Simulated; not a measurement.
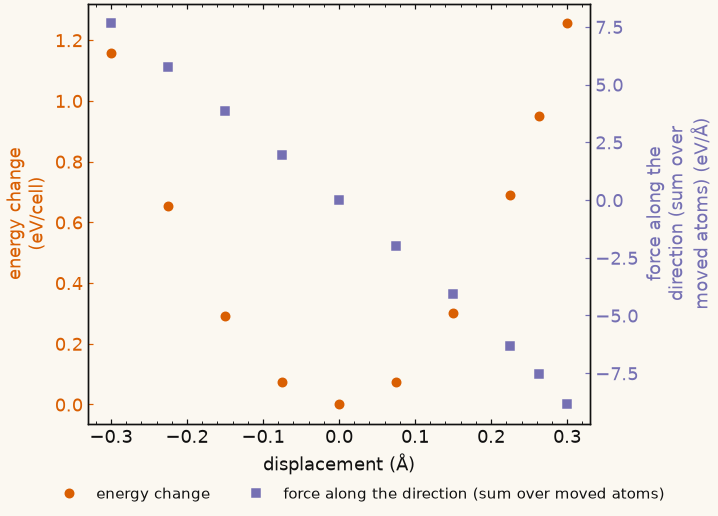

Plotted: energy change and force along the direction (sum over moved atoms) against displacement for MoS₂, space group P-6m2 (No. 187).

The given structure:
```
CELL_PARAMETERS angstrom
6.29945 0.00000 0.00000
-3.14972 5.45548 0.00000
0.00000 0.00000 6.64754
ATOMIC_POSITIONS crystal
Mo 0.50000 0.50000 0.00000
Mo 0.50000 0.00000 0.00000
Mo 0.00000 0.50000 0.00000
Mo 0.00000 0.00000 0.00000
S 0.16667 0.33333 0.23567
S 0.16667 0.83333 0.23567
S 0.66667 0.33333 0.23567
S 0.66667 0.83333 0.23567
S 0.16667 0.33333 0.76433
S 0.16667 0.83333 0.76433
S 0.66667 0.33333 0.76433
S 0.66667 0.83333 0.76433
```

Computed with an electronic-structure code: one atom of a crystal moved along a line, all else fixed, by plane-wave density functional theory with PAW datasets, free energies less that of the undisturbed cell; scalar-relativistic. Level: PBE with D3(BJ), no spin polarisation.

- wave cutoff: 420 eV
- k mesh: 6×6×4
- occupations: Gaussian
- smearing width: 0.05 eV
- k shift: (0, 0, 0) (mesh steps)
- start: relaxed
- moved atom: 1
- direction: (−0.6561, −0.3788, 0.6527) (Cartesian unit vector)

### Does the undistorted structure sit at the bottom of the curve?

Yes: the energy rises on both sides of the starting structure, which is therefore a minimum along this path.

### How does the force along the direction (sum over moved atoms) vary with displacement?

It falls from 7.7 eV/Å at displacement −0.3000 Å to −8.9 eV/Å at 0.3000 Å, and changes sign near 0.000 Å.

Cost: 10 of the runs behind this (PBE+D3(BJ) single point; inputs of 12 atoms) took 7.6 to 23 s of wall time each (median 15 s), on one thread of AMD EPYC 9R45 (Zen 5). Launch command: `dft run input.yaml --threads 1 --pin off --max-ram 2560MiB --backend cpu --events-out ev --progress --plain --runs-dir out`. The hosts were shared, and the program was a development build.
